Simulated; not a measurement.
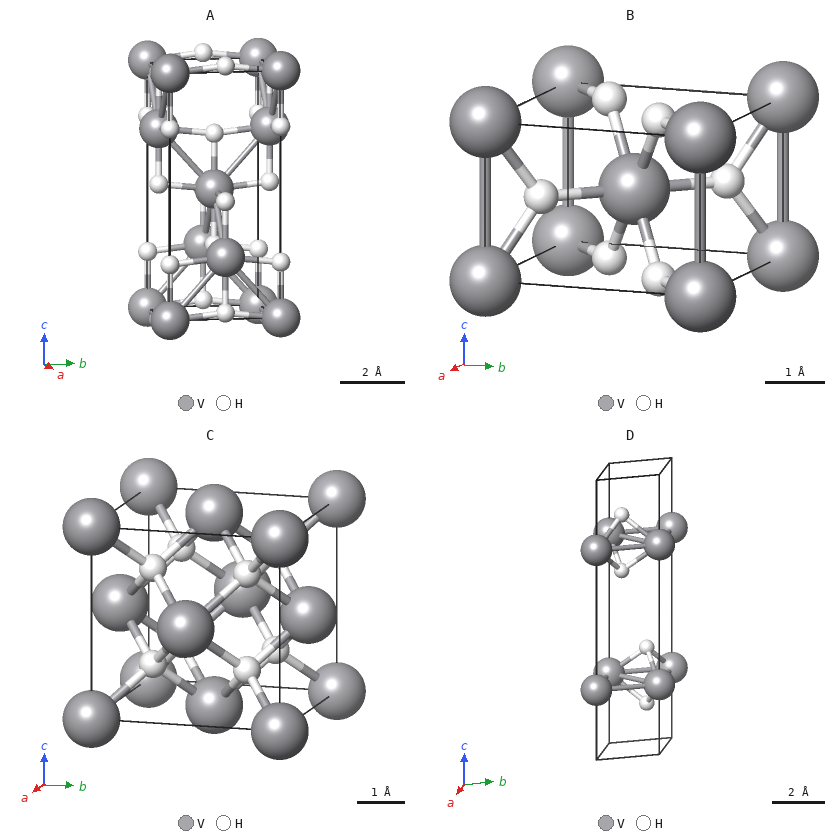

Four structures of VH2, each relaxed to rest (conventional cells in solid outline, small ones repeated, each panel with its own scale). Method: DFT PBE, scalar-relativistic, plane waves, PAW, without spin polarisation.

Question: Give the type and space group of each panel.

Answer: A: 12 atoms a cell on a body-centred tetragonal lattice, I4_1/amd; B: 6 atoms a cell on a primitive tetragonal lattice, P4_2/mnm; C: fluorite (CaF₂ type), Fm-3m; D: 6 atoms a cell on a primitive hexagonal lattice, P6_3/mmc.

Question: Rank them by energy, lowest first.

Answer: C, then B (+243 meV/atom), A (+304 meV/atom) and D (+313 meV/atom), energies at zero smearing.

Question: Collect the results in a table.

Answer:
| panel | structure | E − E(lowest) (meV/atom) | volume (Å³/atom) | gap (eV) |
| --- | --- | --- | --- | --- |
| C | Fm-3m | 0 | 6.2 | metal |
| B | P4_2/mnm | 243 | 7.2 | metal |
| A | I4_1/amd | 304 | 8.3 | metal |
| D | P6_3/mmc | 313 | 11.0 | metal |

Some of these may be structure types tried for this composition rather than known phases, and the most stable form need not be among them. Gaps are taken on the k-mesh, the band path or extra points of each run.

Cost: 4 timed runs behind this (PBE cell relaxation; inputs of 3 to 6 atoms) took 13 to 66 s of wall time each, on one thread of Arm Neoverse V1 (where recorded). Launch command of the longest: `dft run input.yaml --threads 1 --pin off --max-ram 2560MiB --backend cpu --events-out ev --progress --plain --runs-dir out`. Some hosts were shared, so the times are rough. The program was a development build.
